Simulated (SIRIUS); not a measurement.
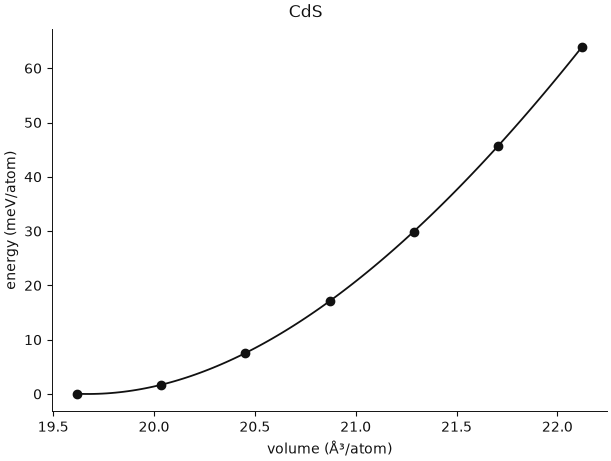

Figure. Energy against volume for CdS, space group Fm-3m (No. 225).

A third-order Birch–Murnaghan fit gives V0 = 19.67 Å³/atom, B0 = 84.2 GPa and B′ = 4.8. The energy rises from 0.04 meV/atom at volume 19.62 Å³/atom to 63.93 meV/atom at 22.12 Å³/atom.

Computed with SIRIUS 7.10.0: plane-wave DFT, no spin polarisation; energies at scaled volumes of the given cell, shape and fractions fixed, counted from the fit's minimum, third-order Birch-Murnaghan fit. Level: PBEsol.

- k mesh: 8×8×8
- occupations: Fermi–Dirac
- smearing width: 0.05 eV
- potentials: dojo sr pbesol 0.4.1 standard
- wave cutoff: 1388 eV
- density cutoff: 5552 eV

Cell as given: a = 3.894 Å, b = 3.894 Å, c = 3.894 Å, α = 60.00°, β = 60.00°, γ = 60.00°; 2 atoms.

Note: the fit and the printed pressures may not fully agree, or the minimum may lie near the end of the range.

Run time: the PBEsol equation of state behind this (2 atoms in its input) took 9.9 min of wall time on one thread of Arm Neoverse V1. The host was shared with other jobs.
